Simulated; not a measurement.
BaTiO₃ (space group R3m, No. 160): a calculation's input that goes back to an entry of the Crystallography Open Database (an earlier step may have relaxed or displaced it).

```cif
data_structure
_symmetry_space_group_name_H-M 'R3m:H'
_symmetry_Int_Tables_number 160
_cell_length_a 5.6800
_cell_length_b 5.6800
_cell_length_c 6.9941
_cell_angle_alpha 90.000
_cell_angle_beta 90.000
_cell_angle_gamma 120.000
_cell_volume 195.41
loop_
_atom_site_label
_atom_site_type_symbol
_atom_site_symmetry_multiplicity
_atom_site_Wyckoff_symbol
_atom_site_fract_x
_atom_site_fract_y
_atom_site_fract_z
_atom_site_occupancy
Ba1 Ba 3 a 0.33333 0.66667 0.66987 1
Ti1 Ti 3 a 0.33333 0.66667 0.18333 1
O1 O 9 b 0.16986 0.33973 0.32031 1
```

Describe how the polyhedra about Ti are linked (bonds: O–Ti below 2.4 Å).

Ti: TiO6 octahedron, sharing corners with six neighbours.

They form a three-dimensional framework of corner-sharing octahedra.

Centre to centre across a shared corner: 4.02 Å.

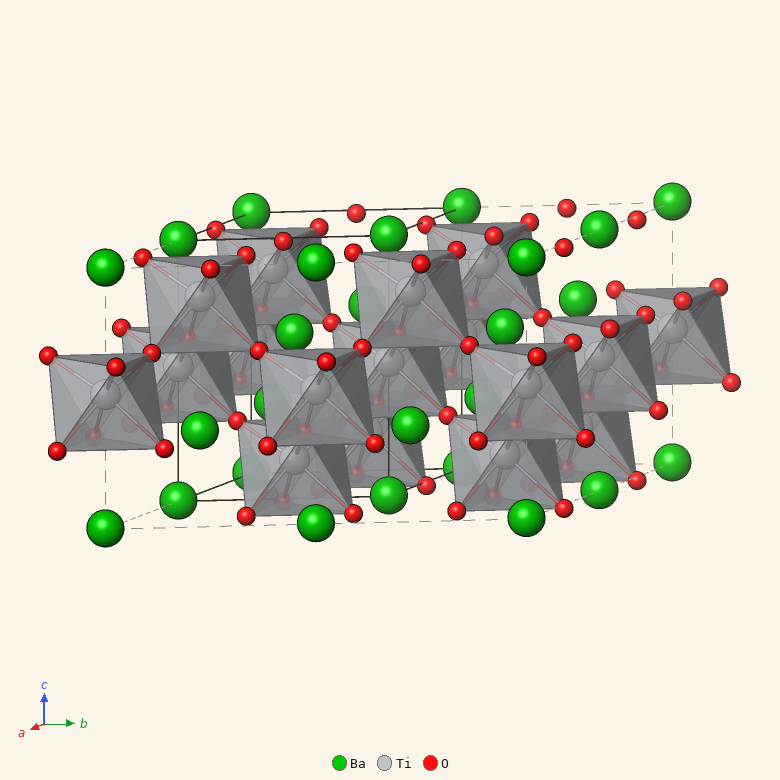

Polyhedra are drawn about Ti (bonds: O–Ti below 2.4 Å); other atoms are plain spheres.

The PBE dynamics run behind this (20 atoms in its input) took 3.4 min of wall time on 4 threads of Arm Neoverse V1, with a peak memory of 1.1 GiB. The host was shared, so the time is rough. The program was a development build.
